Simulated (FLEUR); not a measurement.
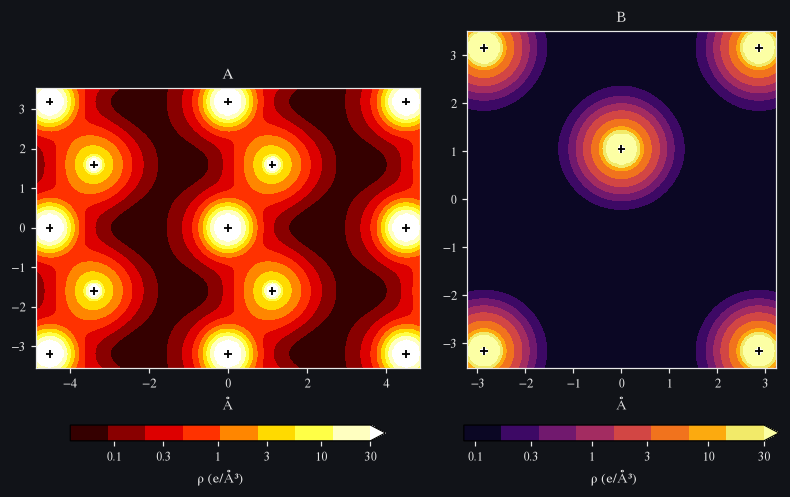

The total electron density of 2 systems, each on a plane through atoms (crosses mark nuclei in the plane).

The calculation used FLEUR, Kohn-Sham DFT of a periodic cell, AM05, all-electron.

System 1: Y, the (110) plane of the conventional cell. Space group P6₃/mmc.

```
CELL_PARAMETERS angstrom
3.64740 0.00000 0.00000
-1.82370 3.15874 0.00000
0.00000 0.00000 5.73060
ATOMIC_POSITIONS crystal
Y 0.66667 0.33333 0.75000
Y 0.33333 0.66667 0.25000
```

System 2: GaN, the (110) plane of the conventional cell. Space group F-43m; a cell that goes back to a database of computed crystals (as listed there, or changed since), not necessarily the ambient phase.

Question: Match each panel to its system.

Answer: Panel A is system 2, GaN: the plane holds Ga and N. Ga–N (1.95 Å): the density is about 0.74 e/Å³ at the midpoint. Panel B is system 1, Y: the plane holds Y. Y–Y (3.56 Å): the density is about 0.1 e/Å³ at the midpoint.

Timing: of two timed runs behind this (AM05 band structure; inputs of 2 atoms), the shorter needed 37 s of wall time and the longer 64 s, on one thread of Arm Neoverse V1 or Arm Neoverse V2. Launch command: `inpgen -f crystal.txt -profile fastHighL; fleur_MPI; fleur_MPI (bands)`. The hosts were shared, so the times are rough.
